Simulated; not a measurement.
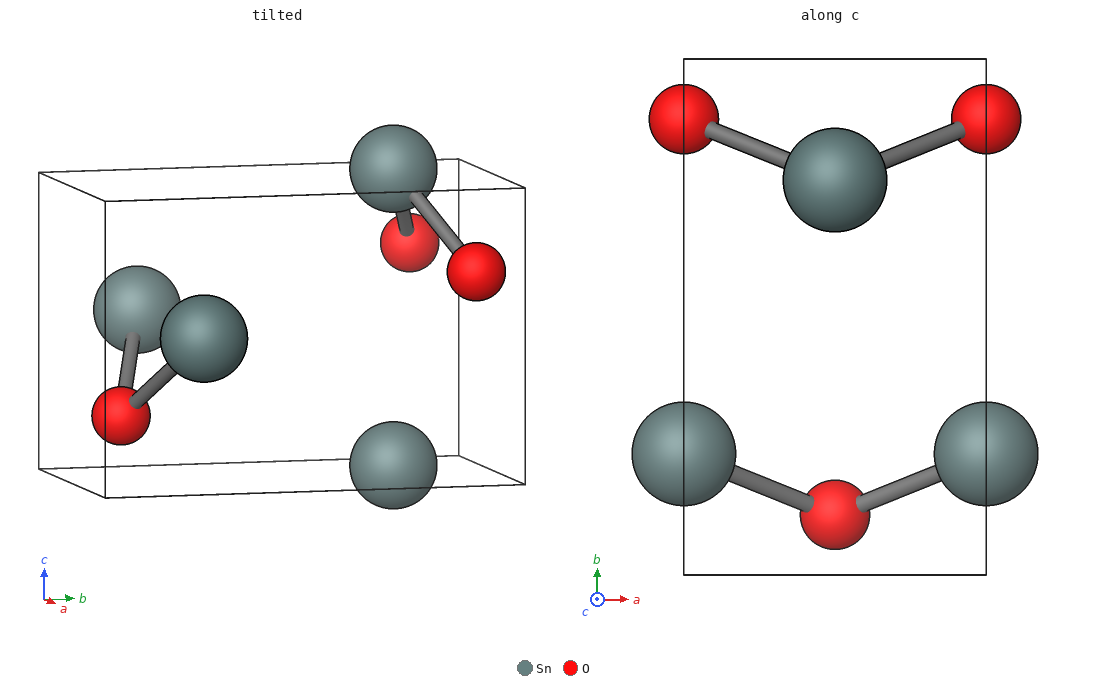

This ball-and-stick model is shown slightly off an axis and along the c axis. The parallelepiped is the conventional unit cell. Cell: a = 3.35 Å, b = 5.71 Å, c = 3.92 Å, α = 90.00°, β = 90.00°, γ = 90.00°.

The model was built from a structure listed in the Materials Project. Earlier steps of the study may have refined or changed the cell and positions. It was run through an electronic-structure code as a DFT input.

**What structure is drawn here?**

Formula: SnO. It belongs to space group Pmn2_1 (No. 31) and has a primitive orthorhombic lattice. Counting shared atoms by their share gives 2 Sn, 2 O, or 4 atoms. About every Sn there are three O in a trigonal pyramidal arrangement at about 2.1 Å. Each O atom is coordinated by three Sn in a trigonal pyramidal arrangement at about 2.1 Å. The contacts within bonding distance build SnO layers parallel to (010).

Method used: DFT PBE+D3(BJ), scalar-relativistic, plane waves, PAW. It ran with a basis cut at 420 eV, k-points on an 8×6×6 grid, Gaussian smearing of 0.02 eV, no spin polarisation.

**Does it come out as a metal, or with a gap?**

A semiconductor at this level, with a gap of 1.30 eV, indirect.

**List the Bader charges.**

Sn +1.26 e; O -1.26 e.

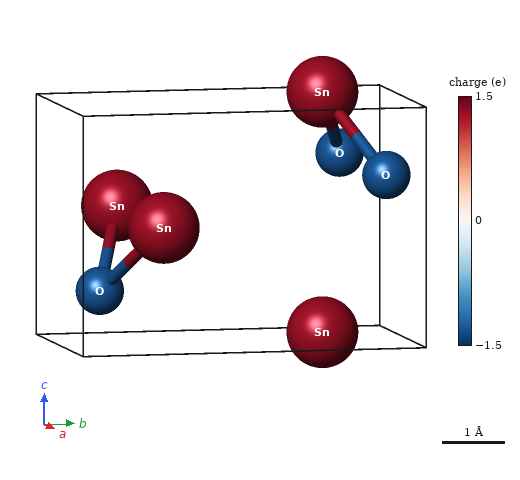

The atoms coloured by those charges. The run's cell of 4 atoms is drawn.

**Is the structure in equilibrium?**

Yes. All forces vanish to within 0.01 eV/Å. The pressure is 0.0 GPa, close to zero.

A run of the PBE+D3(BJ) single point behind this (4 atoms in its input) took 3.5 min (wall time) on one thread of Intel Xeon at 2.5 GHz (Skylake/Cascade Lake), with a peak memory of 0.52 GiB. The command was `dft run input.yaml --threads 1 --pin off --max-ram 2560MiB --backend cpu --events-out ev --progress --plain --runs-dir out`. The host was shared, and the program was a development build.
